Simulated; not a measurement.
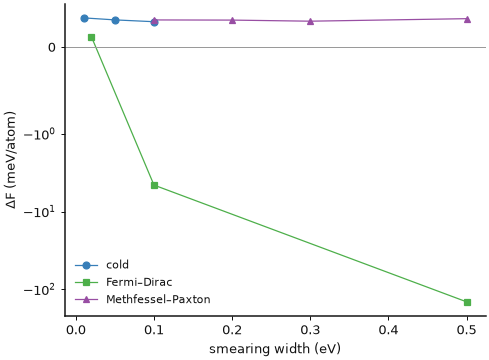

Free energy against smearing width for several smearing schemes.
SiNi (Pmmn, 4 atoms in the cell); DFT PBE, scalar-relativistic, plane waves, PAW; cutoff 420 eV, 14×12×10 k-mesh, no spin polarisation.
ΔF is counted from the tetrahedron result.

Question: How far does each scheme shift the free energy at its largest width?

Answer: Cold smearing: within 1 meV/atom of zero at 0.1 eV. Fermi–Dirac smearing: −140 meV/atom at 0.5 eV. Methfessel–Paxton smearing: within 1 meV/atom of zero at 0.5 eV. Plain smearing lowers the free energy by a term of second order in the width; Methfessel–Paxton and cold smearing are built to cancel that term.

Run times: 11 timed runs behind this (PBE single point; inputs of 4 atoms) took 17 to 19 s of wall time each (median 17 s), on one thread of Arm Neoverse V2. The hosts were shared, and the program was a development build.
